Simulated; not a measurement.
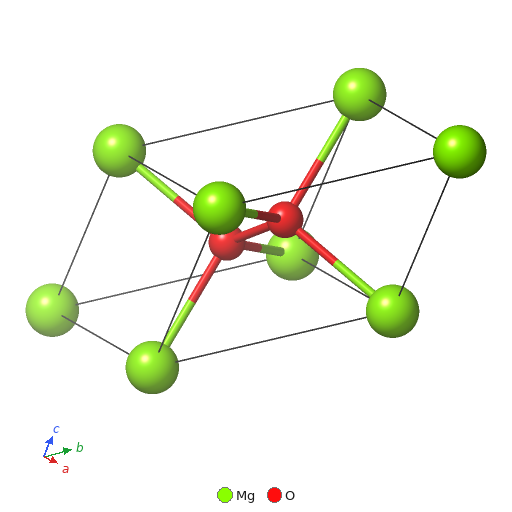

System: MgO₂, space group R-3m (No. 166). The picture shows the cell.

The given structure:
```yaml
crystal:
  lattice:
    - [1.60476, 0.92651, 3.49398]
    - [-1.60476, 0.92651, 3.49398]
    - [0.00000, -1.85302, 3.49398]
  atoms:
    - { symbol: Mg, position: [0.00000, 0.00000, 0.00000] }
    - { symbol: O, position: [0.42879, 0.42879, 0.42879] }
    - { symbol: O, position: [0.57121, 0.57121, 0.57121] }
```

Calculation: one atom of a crystal moved over a plane, all else fixed, by plane-wave density functional theory with PAW datasets, free energies less that of the undisturbed cell. Level: LDA, no spin polarisation.

| setting | value |
| --- | --- |
| wave cutoff | 420 eV |
| k mesh | 12×12×12 |
| occupations | Fermi–Dirac |
| smearing width | 0.02 eV |
| k shift | (0, 0, 0) (mesh steps) |
| start | as given |
| moved atom | 1 |
| direction 1 | (0.7071, 0.7071, 0) (Cartesian unit vector) |
| direction 2 | (0, 0, 1) (Cartesian unit vector) |

What does the calculation give for the map of the energy change over displacement d2 and displacement d1? The grid: displacement d2 −0.2, −0.1, 0, 0.1, 0.2 Å; displacement d1 −0.2, −0.1, 0, 0.1, 0.2 Å.

At the origin the energy is lower than all eight neighbouring grid points, so a minimum lies at or close to the given structure. The energy change is least, 0.0000 eV/cell, at displacement d2 of 0 Å and displacement d1 of 0 Å, and largest, 0.3055 eV/cell, at displacement d2 of 0.2 Å and displacement d1 of −0.2 Å (and at equivalent points).

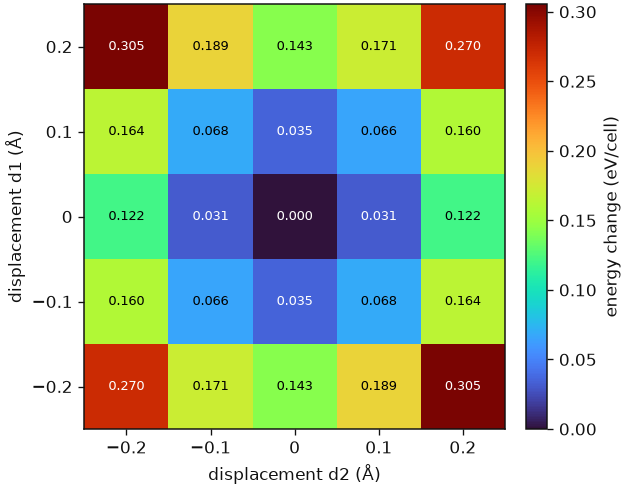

Caveats: reference crystal is not relaxed.

Timing: 13 of the runs behind this (LDA single point; inputs of 3 atoms) took 4.6 to 45 s of wall time each (median 38 s), on one thread of Arm Neoverse V1. Launch command: `dft run input.yaml --threads 1 --pin off --max-ram 2560MiB --backend cpu --events-out ev --progress --plain --runs-dir out`. The hosts were shared with other jobs. The program was a development build.
